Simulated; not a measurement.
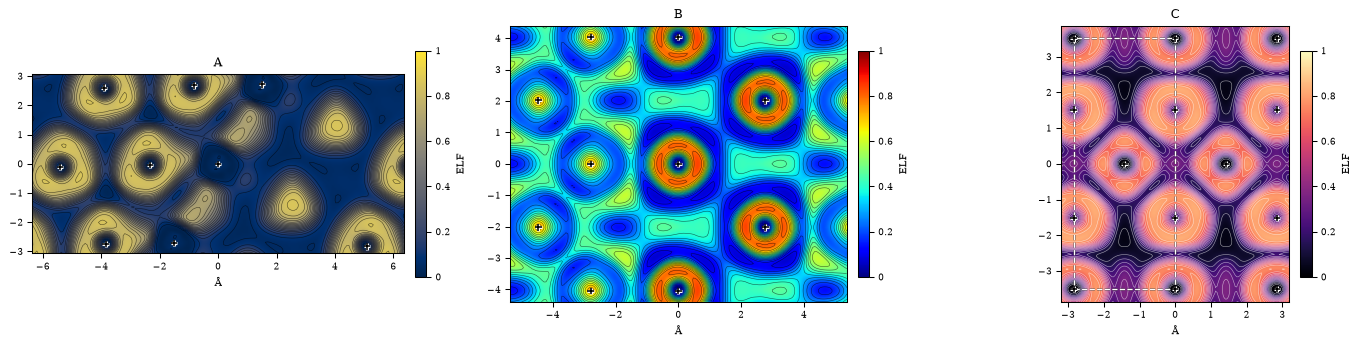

The electron localisation function of 3 systems, each on a plane through atoms (crosses mark nuclei in the plane).

Theory: DFT r2SCAN, scalar-relativistic, plane waves, PAW.

System 1: TaO2, the (110) plane of the conventional cell. Space group P4₂/mnm; a cell that goes back to a database of computed crystals (as listed there, or changed since), not necessarily the ambient phase.

```
CELL_PARAMETERS angstrom
4.96845 0.00000 0.00000
0.00000 4.96845 0.00000
0.00000 0.00000 2.84572
ATOMIC_POSITIONS crystal
Ta 0.00000 0.00000 0.50000
Ta 0.50000 0.50000 0.00000
O 0.71557 0.28443 0.50000
O 0.28443 0.71557 0.50000
O 0.21557 0.21557 0.00000
O 0.78443 0.78443 0.00000
```

System 2: AlN, the (111) plane of the conventional cell. Space group Cm; not relaxed (largest force 1.6 eV/Å).

```xyz
16
Lattice="4.6665 2.6942 0.0000 -1.5555 2.6942 0.0000 -1.1666 -0.6736 9.9560" Properties=species:S:1:pos:R:3 pbc="T T T"
Al    3.1110    1.7961    8.9977
Al    0.0000    1.7961    8.9977
Al    3.1110    1.7961    4.0197
Al    0.0000    1.7961    4.0197
Al    3.1110    3.5923    1.5307
Al    1.5555    0.8981    1.5307
Al    3.1110    3.5923    6.5087
Al    1.5555    0.8981    6.5087
N     3.1110    1.7961    0.9583
N     0.0000    1.7961    0.9583
N     3.1110    1.7961    5.9363
N     0.0000    1.7961    5.9363
N     3.1110    3.5923    3.4473
N     1.5555    0.8981    3.4473
N     1.5555    0.8981    8.4253
N    -1.5555    0.8981    8.4253
```

System 3: ZrNi, the (100) plane of the conventional cell. Space group Cmcm; computed without spin polarisation.

Match each panel to its system.

Answer. Panel A is system 2, AlN: the plane holds Al and N. Panel B is system 3, ZrNi: the plane holds Zr and Ni. Ni–Ni (2.62 Å): the ELF is about 0.35 at the midpoint. Panel C is system 1, TaO2: the plane holds Ta and O. Ta–O (2.00 Å): the ELF peaks at about 0.85 in the valence shell of O, 0.6 Å from its nucleus, and drops to about 0.20 between the two atoms; no localised pair shows between them.

Wall times: r2SCAN single point (2 runs, 6 to 8 atoms), 28 to 73 s each on 1 to 2 threads; r2SCAN cell relaxation (4 atoms), 14 min on one thread. They ran on various Arm Neoverse and Intel Xeon processors. Launch command of the longest: `dft run input.yaml --threads 1 --pin off --max-ram 2560MiB --backend cpu --events-out ev --progress --plain --runs-dir out`. The times give a sense of scale, and aren't a controlled comparison. The hosts were shared with other jobs. The program was a development build.
